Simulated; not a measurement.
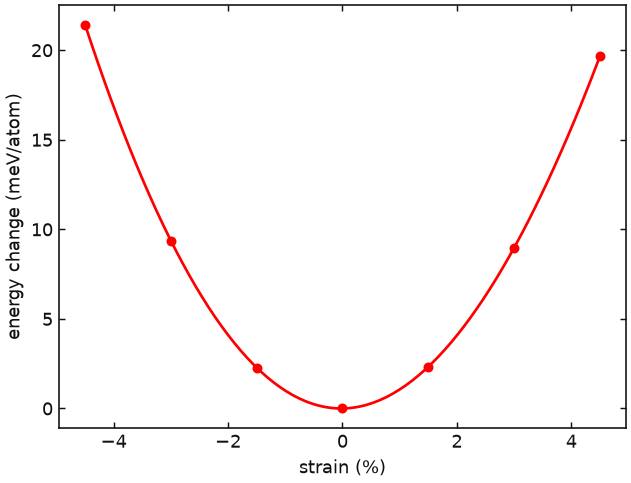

The figure shows the energy change against strain for Zr₂Au, space group I4/mmm (No. 139).

Starting cell:
```yaml
crystal:
  lattice:
    - [3.26563, 0.00000, 0.00000]
    - [0.00000, 3.26563, 0.00000]
    - [0.00000, 0.00000, 11.53201]
  atoms:
    - { symbol: Zr, position: [0.00000, 0.00000, 0.34019] }
    - { symbol: Zr, position: [0.50000, 0.50000, 0.15981] }
    - { symbol: Zr, position: [0.50000, 0.50000, 0.84019] }
    - { symbol: Zr, position: [0.00000, 0.00000, 0.65981] }
    - { symbol: Au, position: [0.00000, 0.00000, 0.00000] }
    - { symbol: Au, position: [0.50000, 0.50000, 0.50000] }
```

Calculation: energy, stress and cell of a relaxed crystal along a series of strains, atoms and what the cell freedom names relaxed within the symmetry; stress is positive in compression; plane waves with PAW datasets, Γ-centred k mesh; energies extrapolated to zero smearing. Level: PBEsol, no spin polarisation.

wave cutoff 420 eV; k mesh 12×12×4; occupations Gaussian; smearing width 0.1 eV; strain kind stretch along c with a and b held; cell freedom cell held, only c stretched.

From this curve and the settings, what does the calculation give for the c/a, stress xx and stress zz at the same points?

The c/a rises from 3.3724 at strain −4.5 % to 3.6902 at 4.5 %. The stress xx falls from 6.17 GPa at strain −4.5 % to −4.87 GPa at 4.5 %, and changes sign near 0.0 %. The stress zz falls from 7.65 GPa at strain −4.5 % to −6.55 GPa at 4.5 %, and changes sign near 0.0 %.

```tsv
strain (%)	c/a	stress xx (GPa)	stress zz (GPa)
-4.5	3.3724	6.17	7.65
-3.0	3.4254	3.93	5.00
-1.5	3.4784	1.88	2.45
0.0	3.5313	-0.02	0.01
1.5	3.5843	-1.76	-2.31
3.0	3.6373	-3.38	-4.49
4.5	3.6902	-4.87	-6.55
```

Wall times with 6 atoms in the input: PBEsol single point, 26 s on one thread of AMD EPYC 7R43 (Zen 3); PBEsol relaxation (6 runs), 46 s to 2.3 min each on one thread of Arm Neoverse V1. Launch command: `dft run input.yaml --threads 1 --pin off --max-ram 2560MiB --backend cpu --events-out ev --progress --plain --runs-dir out`. This isn't a like-for-like benchmark. The hosts were shared, so the times are rough. The program was a development build.
